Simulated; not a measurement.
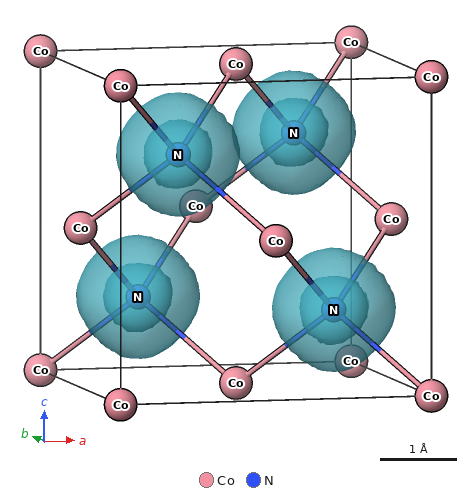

CoN. Isosurface of the ELF at 0.7 (cyan), seen slightly off an axis. Only the valence region is drawn (cores and ρ < 0.01 e/Å³ removed). Sticks mark near contacts.

Space group F-43m; a structure from a database of computed crystals, not necessarily the ambient phase; computed pressure about −16 GPa in this cell; computed without spin polarisation.

These are results of an electronic-structure code, DFT LDA, scalar-relativistic, plane waves, PAW, not measurements.

Q: Describe the localisation domains.

A: The surface consists of four regions wrapped around N (the valence shell of each), counted in one cell of 8 atoms. Any copies at cell faces, edges or corners count once. Profiles from the grid: Co–N (1.84 Å): the ELF peaks at about 0.85 in the valence shell of N, 0.6 Å from its nucleus, and is about 0.30 at the midpoint.

The LDA single point behind this (2 atoms in its input) took 37 s on one thread of Arm Neoverse V1. The host was shared with other jobs. The program was a development build.
